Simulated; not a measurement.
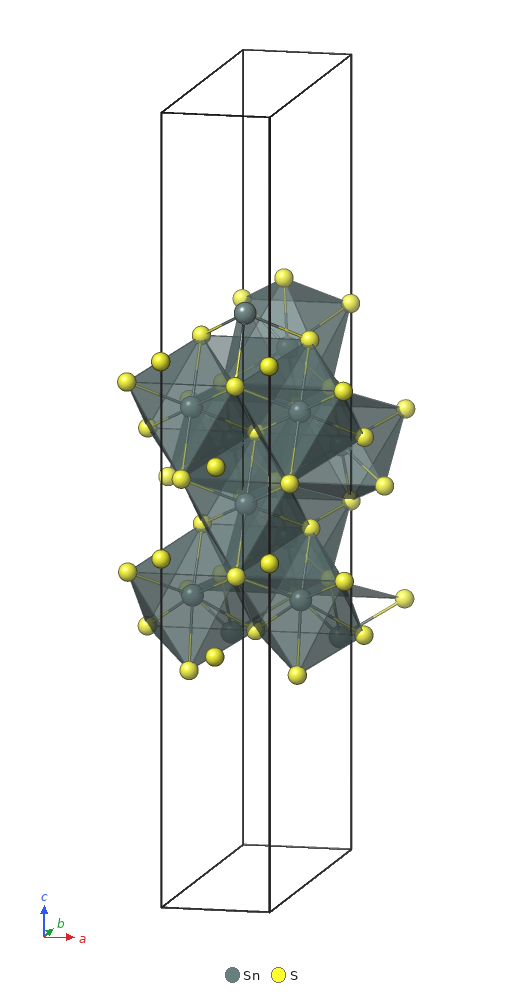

We look at a polyhedral model of the crystal from the side at a slight tilt. The parallelepiped is the simulation cell. Some atoms of the next cells are drawn as well.

SnS$_{2}$, a = 3.67 Å, b = 11.65 Å, c = 26.65 Å, α = 90.00°, β = 90.00°, γ = 90.00°.

Setup: DFT PBE+D3(BJ), scalar-relativistic, plane waves, PAW; 420 eV cutoff, k-point mesh 7×3×1, Gaussian smearing of 0.05 eV, no spin polarisation.

### Is it conducting or gapped at this level?

A semiconductor at this level, with a gap of 0.28 eV on the k-mesh (the true edges may lie between mesh points, so the gap can be somewhat smaller).

Source of the structure: a structure based on an entry of the Materials Project, from which, or from its relaxed cell, a slab was cut. The atoms were relaxed in a fixed cell with the program, DFT PBE+D3(BJ), scalar-relativistic, plane waves, PAW.

The PBE+D3(BJ) relaxation behind this (24 atoms in its input) needed 25 min (wall time) on 2 threads of Arm Neoverse V2, with a peak memory of 2.2 GiB. The host was shared with other jobs. The program was a development build.
